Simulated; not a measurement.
Run report: AlAs, geometry relaxation (part 3 of 3)

The same run, continued: AlAs (slab, 16 atoms in the cell); DFT PBE+D3(BJ), scalar-relativistic, plane waves, PAW, no spin polarisation; cutoff 420 eV, 2×3×1 k-mesh, Gaussian smearing of 0.05 eV. The structure derives from an entry of the Crystallography Open Database. The input holds or restrains some coordinates. It belongs to a series of runs on one base structure; here: clean slab, lower planes held.

Geometry of the input (Å; fractional positions):
```
8.0104  0.0000  0.0000
0.0000  5.6642  0.0000
0.0000  0.0000  22.0078
Al 0.2500  0.5000  0.3635
Al 0.7500  0.5000  0.3635
As 0.5000  0.2500  0.3635
As 0.0000  0.2500  0.3635
Al 0.5000  0.0000  0.4545
Al 0.0000  0.0000  0.4545
As 0.7500  0.7500  0.4545
As 0.2500  0.7500  0.4545
Al 0.7500  0.5000  0.5455
Al 0.2500  0.5000  0.5455
As 0.0000  0.2500  0.5455
As 0.5000  0.2500  0.5455
Al 0.0000  0.0000  0.6365
Al 0.5000  0.0000  0.6365
As 0.2500  0.7500  0.6365
As 0.7500  0.7500  0.6365
```

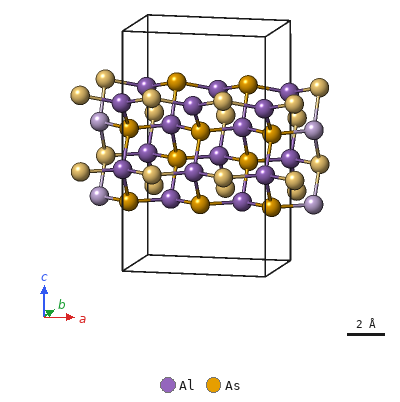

*The geometry at step 3 of the log (ball-and-stick view of the cell of the calculation, with the vacuum cut short, seen slightly off an axis; neighbours outside the cell are drawn fainter).*

**Output, continued**
```
  k-point 1: bands = ["-35.3856", "-35.3850", "-35.3798", "-35.3797", "-35.3707", "-35.3703", "-35.3580", "-35.3576", "-35.3519", "-35.3509", "-35.3410", "-35.3409", "-35.3289", "-35.3285", "-35.3285", "-35.3284", "-35.3123", "-35.3109", "-35.3045", "-35.3041", "-35.0333", "-35.0323", "-35.0207", "-35.0204", "-34.9996", "-34.9992", "-34.9954", "-34.9954", "-34.9844", "-34.9839", "-34.8771", "-34.8762", "-34.8717", "-34.8713", "-34.8109", "-34.8109", "-34.7852", "-34.7849", "-34.7727", "-34.7721", "-12.1032", "-11.4756", "-11.1811", "-11.1328", "-11.1190", "-10.8107", "-10.5146", "-10.2593", "-6.2759", "-5.9650", "-5.9301", "-5.7390", "-5.6817", "-5.5180", "-4.6126", "-3.5480", "-3.5103", "-3.4895", "-3.1515", "-2.8855", "-2.6552", "-2.4467", "-2.4185", "-2.2461", "-2.1401", "-1.8652", "-1.6081", "-1.5751", "-1.5494", "-1.3202", "-0.9230", "-0.8719", "0.2149", "0.3699", "0.9326", "1.2837", "1.6303", "2.0940", "2.1506", "2.2512", "2.4590", "2.6421", "2.8624", "2.9343", "3.1672", "3.6809", "3.8590", "3.8957"]
  k-point 2: bands = ["-35.3853", "-35.3853", "-35.3797", "-35.3797", "-35.3705", "-35.3705", "-35.3578", "-35.3578", "-35.3514", "-35.3514", "-35.3410", "-35.3410", "-35.3287", "-35.3287", "-35.3285", "-35.3285", "-35.3116", "-35.3116", "-35.3043", "-35.3043", "-35.0328", "-35.0328", "-35.0206", "-35.0206", "-34.9994", "-34.9994", "-34.9954", "-34.9954", "-34.9841", "-34.9841", "-34.8767", "-34.8767", "-34.8715", "-34.8715", "-34.8109", "-34.8109", "-34.7850", "-34.7850", "-34.7724", "-34.7724", "-12.0427", "-12.0427", "-11.2415", "-11.2415", "-10.6488", "-10.6488", "-10.4089", "-10.4089", "-5.9094", "-5.9094", "-5.4491", "-5.4491", "-4.6597", "-4.6597", "-4.0934", "-4.0934", "-3.6434", "-3.6434", "-3.4212", "-3.4212", "-3.1075", "-3.1075", "-2.9305", "-2.9305", "-2.3350", "-2.3350", "-2.1000", "-2.1000", "-1.6604", "-1.6604", "-0.9989", "-0.9989", "0.4482", "0.4482", "1.2273", "1.2273", "2.2070", "2.2070", "2.2354", "2.2354", "2.8887", "2.8887", "3.1041", "3.1041", "3.3395", "3.3395", "3.7934", "3.7934"]
  k-point 3: bands = ["-35.3853", "-35.3853", "-35.3797", "-35.3797", "-35.3705", "-35.3705", "-35.3578", "-35.3578", "-35.3514", "-35.3514", "-35.3410", "-35.3410", "-35.3287", "-35.3287", "-35.3285", "-35.3285", "-35.3116", "-35.3116", "-35.3043", "-35.3043", "-35.0328", "-35.0328", "-35.0206", "-35.0206", "-34.9994", "-34.9994", "-34.9954", "-34.9954", "-34.9841", "-34.9841", "-34.8767", "-34.8767", "-34.8715", "-34.8715", "-34.8109", "-34.8109", "-34.7850", "-34.7850", "-34.7724", "-34.7724", "-11.7649", "-11.7649", "-11.2355", "-11.2355", "-10.8659", "-10.8659", "-10.5522", "-10.5522", "-5.8512", "-5.8512", "-5.5402", "-5.5402", "-4.9522", "-4.9522", "-4.5868", "-4.5868", "-3.6531", "-3.6531", "-3.4757", "-3.4757", "-2.9321", "-2.9321", "-2.5049", "-2.5049", "-2.2925", "-2.2925", "-1.8685", "-1.8685", "-1.4895", "-1.4895", "-0.8497", "-0.8497", "0.3495", "0.3495", "1.4412", "1.4412", "2.2514", "2.2514", "2.8126", "2.8126", "3.0579", "3.0579", "3.6948", "3.6948", "3.7753", "3.7753", "4.1512", "4.1512"]
--- Relaxed structure (5 steps of the walk, 5 accepted, 0 SCFs on fresh bases) ---
  F+E_penalty+E_count = -43154.87310067 eV   max|allowed force component| = 1.290e-2 eV/Å
  atoms:
    - { symbol: Al, position: [0.24999999999999997, 0.5, 0.3635076293] }
    - { symbol: Al, position: [0.7499999999999999, 0.5, 0.3635076293] }
    - { symbol: As, position: [0.49999999999999994, 0.25, 0.3635076293] }
    - { symbol: As, position: [0.0, 0.25, 0.3635076293] }
    - { symbol: Al, position: [0.49999999999999994, 0.0, 0.4545025431] }
    - { symbol: Al, position: [0.0, 0.0, 0.4545025431] }
    - { symbol: As, position: [0.7499999999999999, 0.75, 0.4545025431] }
    - { symbol: As, position: [0.24999999999999997, 0.75, 0.4545025431] }
    - { symbol: Al, position: [0.7499999999999999, 0.5036060932270278, 0.5500664889541038] }
    - { symbol: Al, position: [0.24999999999999997, 0.5036060932270278, 0.5500664889541038] }
    - { symbol: As, position: [3.790888080896922e-19, 0.25482887241444774, 0.5458577614584953] }
    - { symbol: As, position: [0.49999999999999994, 0.25482887241444774, 0.5458577614584953] }
    - { symbol: Al, position: [-5.705146532434609e-18, -0.0726727461295493, 0.6156605952494094] }
    - { symbol: Al, position: [0.49999999999999994, -0.0726727461295493, 0.6156605952494094] }
    - { symbol: As, position: [0.24999999999999997, 0.7186627855858413, 0.6472462964055028] }
    - { symbol: As, position: [0.7499999999999999, 0.7186627855858413, 0.6472462964055028] }
```

**Trajectory as extended XYZ (Å, eV, eV/Å), 5 frames, from step=1 to step=5**
```
16
Lattice="8.0104 0.0000 0.0000 0.0000 5.6642 0.0000 0.0000 0.0000 22.0078" Properties=species:S:1:pos:R:3:forces:R:3 step=1 energy=-43153.62863
Al    2.0026    2.8321    8.0000    0.0000  -0.9236   1.2883
Al    6.0078    2.8321    8.0000    0.0000  -0.9236   1.2883
As    4.0052    1.4161    8.0000    0.0000   0.2657  -1.1226
As    0.0000    1.4161    8.0000    0.0000   0.2657  -1.1226
Al    4.0052    0.0000   10.0026    0.0000   0.1251  -0.0198
Al    0.0000    0.0000   10.0026    0.0000   0.1251  -0.0198
As    6.0078    4.2481   10.0026    0.0000   0.5329  -0.5554
As    2.0026    4.2481   10.0026    0.0000   0.5329  -0.5554
Al    6.0078    2.8321   12.0052    0.0000   0.1250   0.0200
Al    2.0026    2.8321   12.0052    0.0000   0.1250   0.0200
As    0.0000    1.4161   12.0052    0.0000   0.5329   0.5550
As    4.0052    1.4161   12.0052    0.0000   0.5329   0.5550
Al    0.0000    0.0000   14.0078    0.0000  -0.9238  -1.2883
Al    4.0052    0.0000   14.0078    0.0000  -0.9238  -1.2883
As    2.0026    4.2481   14.0078    0.0000   0.2657   1.1225
As    6.0078    4.2481   14.0078    0.0000   0.2657   1.1225
16
Lattice="8.0104 0.0000 0.0000 0.0000 5.6642 0.0000 0.0000 0.0000 22.0078" Properties=species:S:1:pos:R:3:forces:R:3 step=2 energy=-43154.40913
Al    2.0026    2.8321    8.0000    0.0000  -1.0104   1.3198
Al    6.0078    2.8321    8.0000    0.0000  -1.0104   1.3198
As    4.0052    1.4161    8.0000    0.0000   0.3060  -1.1990
As    0.0000    1.4161    8.0000    0.0000   0.3060  -1.1990
Al    4.0052    0.0000   10.0026    0.0000   0.3838   0.2100
Al    0.0000    0.0000   10.0026    0.0000   0.3838   0.2100
As    6.0078    4.2481   10.0026    0.0000   0.5714  -0.4861
As    2.0026    4.2481   10.0026    0.0000   0.5714  -0.4861
Al    6.0078    2.8802   12.0417    0.0000   0.1506   0.2443
Al    2.0026    2.8802   12.0417    0.0000   0.1506   0.2443
As    0.0000    1.4761   12.0183    0.0000   0.0755   0.1791
As    4.0052    1.4761   12.0183    0.0000   0.0755   0.1791
Al    0.0000   -0.1211   13.8551    0.0000  -0.4914  -0.8315
Al    4.0052   -0.1211   13.8551    0.0000  -0.4914  -0.8315
As    2.0026    4.2013   14.1406    0.0000   0.0158   0.5641
As    6.0078    4.2013   14.1406    0.0000   0.0158   0.5641
16
Lattice="8.0104 0.0000 0.0000 0.0000 5.6642 0.0000 0.0000 0.0000 22.0078" Properties=species:S:1:pos:R:3:forces:R:3 step=3 energy=-43154.77526
Al    2.0026    2.8321    8.0000    0.0000  -1.0616   1.3274
Al    6.0078    2.8321    8.0000    0.0000  -1.0616   1.3274
As    4.0052    1.4161    8.0000    0.0000   0.3382  -1.2502
As    0.0000    1.4161    8.0000    0.0000   0.3382  -1.2502
Al    4.0052    0.0000   10.0026    0.0000   0.4919   0.2409
Al    0.0000    0.0000   10.0026    0.0000   0.4919   0.2409
As    6.0078    4.2481   10.0026    0.0000   0.5062  -0.3202
As    2.0026    4.2481   10.0026    0.0000   0.5062  -0.3202
Al    6.0078    2.9111   12.0930    0.0000   0.0075   0.2135
Al    2.0026    2.9111   12.0930    0.0000   0.0075   0.2135
As    0.0000    1.4947   12.0150    0.0000  -0.0163   0.0010
As    4.0052    1.4947   12.0150    0.0000  -0.0163   0.0010
Al    0.0000   -0.2362   13.6978    0.0000  -0.2738  -0.3189
Al    4.0052   -0.2362   13.6978    0.0000  -0.2738  -0.3189
As    2.0026    4.1614   14.2387    0.0000   0.0094   0.1070
As    6.0078    4.1614   14.2387    0.0000   0.0094   0.1070
16
Lattice="8.0104 0.0000 0.0000 0.0000 5.6642 0.0000 0.0000 0.0000 22.0078" Properties=species:S:1:pos:R:3:forces:R:3 step=4 energy=-43154.86992
Al    2.0026    2.8321    8.0000    0.0000  -1.0703   1.3349
Al    6.0078    2.8321    8.0000    0.0000  -1.0703   1.3349
As    4.0052    1.4161    8.0000    0.0000   0.3423  -1.2720
As    0.0000    1.4161    8.0000    0.0000   0.3423  -1.2720
Al    4.0052    0.0000   10.0026    0.0000   0.4346   0.1216
Al    0.0000    0.0000   10.0026    0.0000   0.4346   0.1216
As    6.0078    4.2481   10.0026    0.0000   0.3646  -0.1811
As    2.0026    4.2481   10.0026    0.0000   0.3646  -0.1811
Al    6.0078    2.8769   12.1134    0.0000  -0.0625   0.0018
Al    2.0026    2.8769   12.1134    0.0000  -0.0625   0.0018
As    0.0000    1.4607   12.0059    0.0000  -0.0031   0.0310
As    4.0052    1.4607   12.0059    0.0000  -0.0031   0.0310
Al    0.0000   -0.3772   13.5663    0.0000  -0.0491  -0.0200
Al    4.0052   -0.3772   13.5663    0.0000  -0.0491  -0.0200
As    2.0026    4.0917   14.2540    0.0000   0.0435  -0.0161
As    6.0078    4.0917   14.2540    0.0000   0.0435  -0.0161
16
Lattice="8.0104 0.0000 0.0000 0.0000 5.6642 0.0000 0.0000 0.0000 22.0078" Properties=species:S:1:pos:R:3:forces:R:3 step=5 energy=-43154.87310
Al    2.0026    2.8321    8.0000    0.0000  -1.0640   1.3403
Al    6.0078    2.8321    8.0000    0.0000  -1.0640   1.3403
As    4.0052    1.4161    8.0000    0.0000   0.3340  -1.2677
As    0.0000    1.4161    8.0000    0.0000   0.3340  -1.2677
Al    4.0052    0.0000   10.0026    0.0000   0.4124   0.1053
Al    0.0000    0.0000   10.0026    0.0000   0.4124   0.1053
As    6.0078    4.2481   10.0026    0.0000   0.3202  -0.1692
As    2.0026    4.2481   10.0026    0.0000   0.3202  -0.1692
Al    6.0078    2.8525   12.1057    0.0000   0.0016  -0.0050
Al    2.0026    2.8525   12.1057    0.0000   0.0016  -0.0050
As    0.0000    1.4434   12.0131    0.0000  -0.0063  -0.0044
As    4.0052    1.4434   12.0131    0.0000  -0.0063  -0.0044
Al    0.0000   -0.4116   13.5493    0.0000  -0.0107   0.0050
Al    4.0052   -0.4116   13.5493    0.0000  -0.0107   0.0050
As    2.0026    4.0706   14.2445    0.0000   0.0129  -0.0042
As    6.0078    4.0706   14.2445    0.0000   0.0129  -0.0042
```

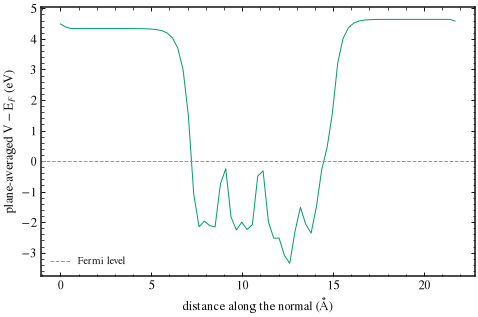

*Plane average of the electrostatic potential energy of an electron across the cell, from the Fermi level.*

The vacuum level lies 4.64 eV above the Fermi level on the upper side and 4.34 eV on the lower.

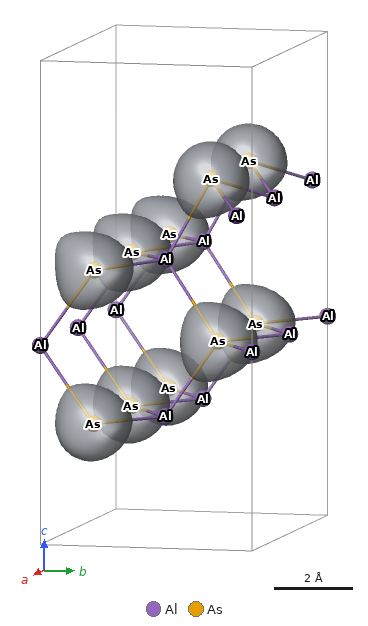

*Isosurface of the valence electron density at 0.5 e/Å³ (grey), seen slightly off an axis. Sticks mark near contacts.*

At this value the density breaks into separate islands; it holds about 65 % of the electrons treated as valence. It is pinched off along the Al–As (2.41 Å), Al–As (2.45 Å) and Al–As (2.52 Å) contacts. On the grid the lowest density along these lines, outside the cores, is 0.38 e/Å³ (Al–As, 2.41 Å), 0.36 e/Å³ (Al–As, 2.45 Å) and 0.31 e/Å³ (Al–As, 2.52 Å). The plotted fields are those of the smooth pseudo-waves, so they aren't physical inside the PAW spheres.

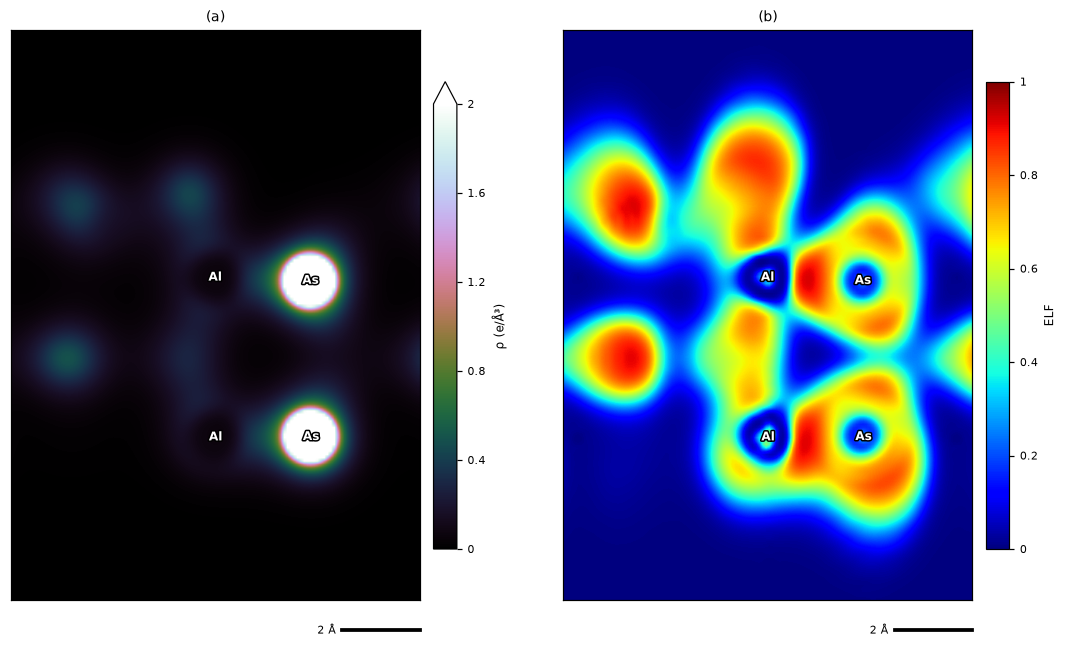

*(a) valence pseudo-density; (b) ELF on the (110) plane of the calculation cell, a cut from vacuum to vacuum.*

Atoms in the plane: Al and As. Al–As (2.45 Å): ρ is about 0.48 e/Å³ halfway; the ELF peaks at about 0.90 between the atoms (a shared electron pair). The density dies away to nearly zero in the vacuum.

**Results in brief**

```tsv
quantity	value
outcome	converged under the restraints of the input
electrons treated	144
free energy	−43154.8731 eV
vacuum level above the Fermi level, top face	4.64 eV
vacuum level above the Fermi level, bottom face	4.34 eV
Fermi energy	−0.332 eV
gap on the k-point mesh	1.03 eV
final volume	998.55 Å³
vacuum level above the Fermi level (upper face)	4.64 eV
largest force (length of the vector) at the end, held atoms and coordinates included	1.711 eV/Å
wall time	54 s (CPU time 2.8 min)
peak memory	1.6 GiB
```

**Notes**

The program warns: the exchange-correlation potential is rough where the density is thin.
